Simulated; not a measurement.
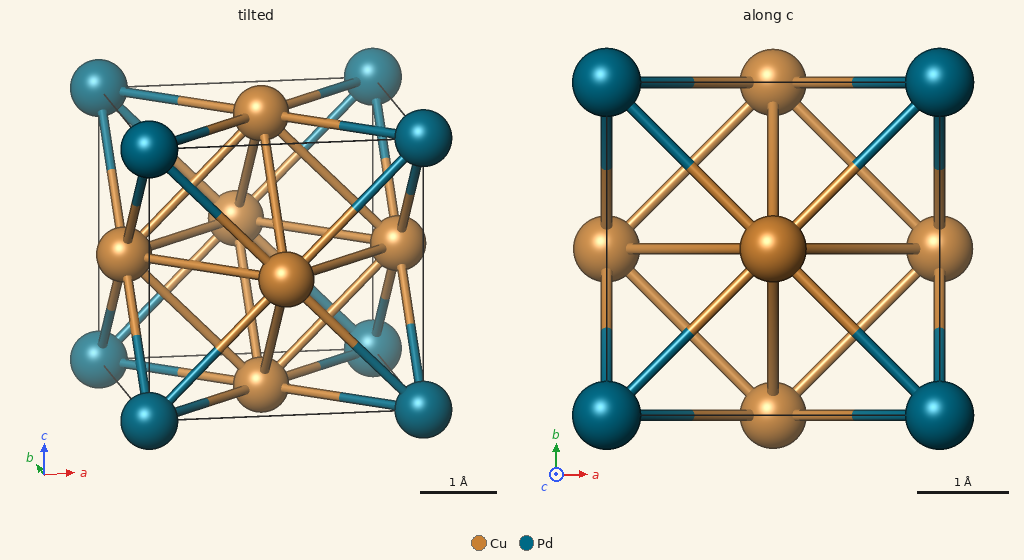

Crystal structure, ball-and-stick style, seen slightly off an axis and along the c axis. The outline marks the conventional unit cell. Cell: a = 3.67 Å, b = 3.67 Å, c = 3.67 Å, α = 90.00°, β = 90.00°, γ = 90.00°.

Origin of the cell: a structure as deposited in the Crystallography Open Database. Earlier steps of the study, as a rule a relaxation of our own, may have changed the cell and positions, so they can lie some per cent off the listed ones. The program was used for an electronic-structure calculation on it.

### Describe the arrangement of the atoms.

This is Cu3Pd. Its lattice is primitive cubic, its space group Pm-3m (No. 221). It belongs to the family called Cu₃Au (L1₂) type. Cell content 3 Cu, 1 Pd; Z = 1. Around each Cu lie eight Cu and four Pd in a cuboctahedral arrangement (about 2.6 Å to Cu, 2.6 Å to Pd). Each Pd has twelve Cu in a cuboctahedral arrangement at about 2.6 Å. The bonds build a three-dimensional framework.

Method used: DFT r2SCAN, scalar-relativistic, plane waves, PAW. It ran with plane waves to 500 eV, a 12×12×12 k-point grid, Gaussian smearing of 0.1 eV, no spin polarisation.

### Metal or not?

No gap: in this calculation bands cross the Fermi level.

### What net charge does each kind of atom have (Bader)?

Cu +0.13 e; Pd -0.40 e.

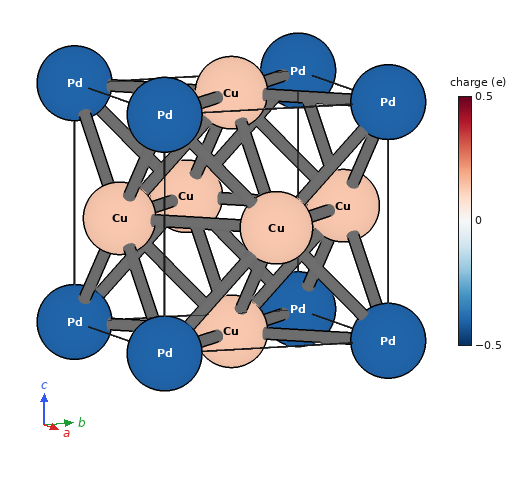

The atoms coloured by those charges. The run's cell of 4 atoms is drawn.

### Do the forces and the stress vanish for this geometry?

Yes. All forces vanish to within 0.01 eV/Å. The pressure is 0.0 GPa, close to zero.

The r2SCAN single point behind this (4 atoms in its input) took 97 s of wall time on one thread of Arm Neoverse V1, with a peak memory of 0.64 GiB. Launch command: `dft run input.yaml --threads 1 --pin off --max-ram 2560MiB --backend cpu --events-out ev --progress --plain --runs-dir out`. The host was shared, so the time is rough. The program was a development build.
